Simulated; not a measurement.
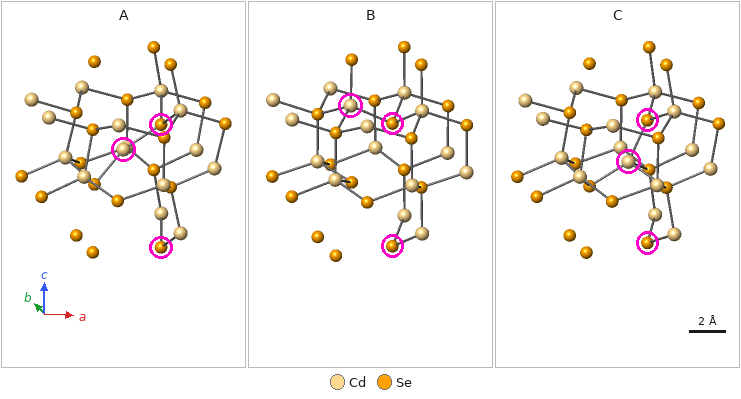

3 geometries from a converged minimum-energy path of a defect cell of composition Cd₇Se₈ with a Cd vacancy (15 atoms in the cell), shuffled. Style: ball-and-stick. Shown: the atoms within 6.3 Å of the middle of the path, slightly off an axis. The atoms that move most are ringed. Bonds to atoms that aren't drawn are left out.

Theory: DFT, PAW plane waves, PBE. Set-up: plane-wave cutoff 420 eV; k-point mesh 2 × 2 × 2; cold smearing 0.15 eV; 3 movable images; climbing image; force threshold 0.05 eV/Å; iteration limit 40.

Which frame is the top of the path?

Answer. A. In order along the path, whose images run from 0 to 4: B (image 0, 0.00 eV), A (image 2, +0.74 eV), C (image 3, +0.34 eV). A Cd atom travels furthest, 4.21 Å from end to end, along [2 1 −3], on a path that bends up to 0.63 Å away from the straight line. At the highest image its nearest neighbour (Se) is 2.52 Å away, against 2.65 Å at the start, and the surrounding atoms stand up to 1.01 Å off the mean of their end positions.

Limits of the set-up: the k-point mesh may be coarse for a cell with partly filled bands; the periodic images lie only 7.1 Å apart, so the values are limited by the cell's size.

The run behind this (15 atoms in its input) needed 11 min (wall time) on 4 threads of AMD EPYC 7R43 (Zen 3), with a peak memory of 2.8 GiB. The command was `dft run input.yaml --threads 4 --pin off --max-ram 8192MiB --backend cpu --events-out ev --progress --plain --runs-dir out`. The host was shared, and the program was a development build.
